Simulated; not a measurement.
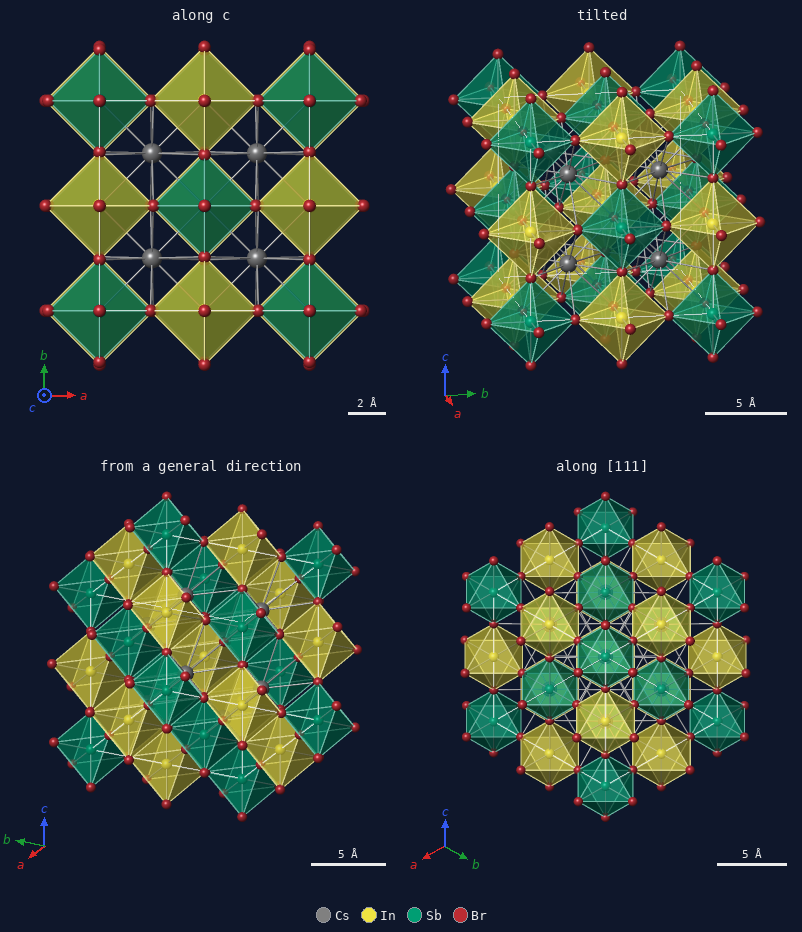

We look at a polyhedral model of the crystal along the c axis, slightly off an axis, from a general direction and along [111]. Atoms at the boundary of the conventional unit cell (the box) are drawn once for each face, edge or corner they touch. Some neighbours outside the box are added.

A stick is drawn for Br–Cs up to 4.73 Å, Br–In up to 3.41 Å, Br–Sb up to 3.37 Å (cut-off distances).

The composition is Cs$_{2}$InSbBr$_{6}$.

Identify the structure type.

Answer. Double perovskite (elpasolite, K₂NaAlF₆ type).

What are the neighbours of Sb?

Answer. Six Br in an octahedral arrangement at about 2.8 Å.

Give the coordination environment of Br.

Answer. Each Br has four Cs, one In and one Sb in a distorted octahedral arrangement (about 4.1 Å to Cs, 3.0 Å to In, 2.8 Å to Sb).

Is the bonded network molecular, chain-like, layered or three-dimensional?

Answer. The bonds build a three-dimensional framework.

Describe the polyhedral units and how they are joined.

Answer. The polyhedra are InBr6 octahedra and SbBr6 octahedra; they share corners.

The starting point was a structure listed in the Materials Project. Earlier steps of the study may have refined or changed the cell and positions. The program was used for an electronic-structure calculation on it.

Timing: the PBEsol single point behind this (10 atoms in its input) took 19 s (wall time) on 2 threads of Arm Neoverse V1, with a peak memory of 0.84 GiB. The command was `dft run input.yaml --threads 2 --pin off --max-ram 5120MiB --backend cpu --events-out ev --progress --plain --runs-dir out`. The host was shared, so the time is rough. The program was a development build.
